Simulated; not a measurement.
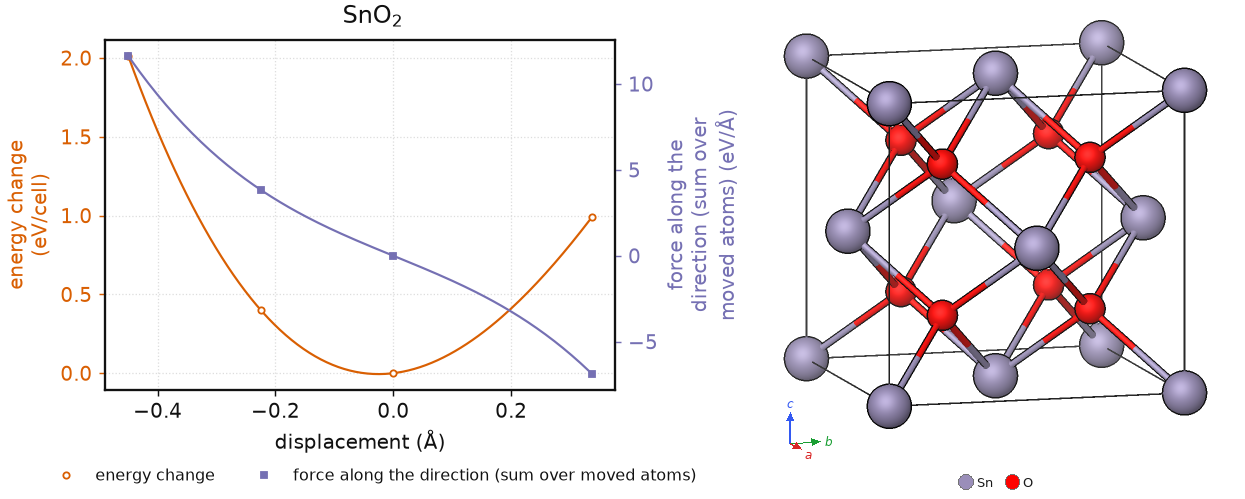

Caption: Energy change and force along the direction (sum over moved atoms) against displacement for SnO₂, space group Fm-3m (No. 225). The cell is drawn beside the plot.

The energy rises on both sides of the starting structure, which is therefore the lowest of these points. The energy change is 2.01 eV/cell at displacement −0.4500 Å and 0.99 eV/cell at 0.3375 Å; the lowest computed point is at displacement 0.0000 Å (0.00 eV/cell). The force along the direction (sum over moved atoms) falls from 11.6 eV/Å at displacement −0.4500 Å to −6.9 eV/Å at 0.3375 Å, and changes sign near 0.00 Å.

Calculation: one atom of a crystal moved along a line, all else fixed, by plane-wave density functional theory with PAW datasets, free energies less that of the undisturbed cell; scalar-relativistic. Level: PBE, no spin polarisation.

| setting | value |
| --- | --- |
| wave cutoff | 420 eV |
| k mesh | 10×10×10 |
| occupations | Gaussian |
| smearing width | 0.15 eV |
| k shift | (0, 0, 0) (mesh steps) |
| start | relaxed |
| moved atom | 1 |
| direction | (0.5774, −0.5774, −0.5774) (Cartesian unit vector) |

The given structure:
```yaml
crystal:
  lattice:
    - [5.14330, 0.00000, 0.00000]
    - [0.00000, -5.14330, 0.00000]
    - [0.00000, 0.00000, -5.14330]
  atoms:
    - { symbol: Sn, position: [0.00000, 0.00000, 0.00000] }
    - { symbol: Sn, position: [0.50000, 0.50000, 0.00000] }
    - { symbol: Sn, position: [0.50000, 0.00000, 0.50000] }
    - { symbol: Sn, position: [0.00000, 0.50000, 0.50000] }
    - { symbol: O, position: [0.25000, 0.25000, 0.25000] }
    - { symbol: O, position: [0.75000, 0.75000, 0.25000] }
    - { symbol: O, position: [0.75000, 0.25000, 0.75000] }
    - { symbol: O, position: [0.25000, 0.75000, 0.75000] }
    - { symbol: O, position: [0.75000, 0.75000, 0.75000] }
    - { symbol: O, position: [0.25000, 0.25000, 0.75000] }
    - { symbol: O, position: [0.25000, 0.75000, 0.25000] }
    - { symbol: O, position: [0.75000, 0.25000, 0.25000] }
```

Time and hardware: 4 of the runs behind this (PBE single point; inputs of 12 atoms) took 26 s to 2 min of wall time each, on one thread of Intel Xeon Platinum 8259CL (Skylake/Cascade Lake). Launch command: `dft run input.yaml --threads 1 --pin off --max-ram 2560MiB --backend cpu --events-out ev --progress --plain --runs-dir out`. The hosts were shared, and the program was a development build.
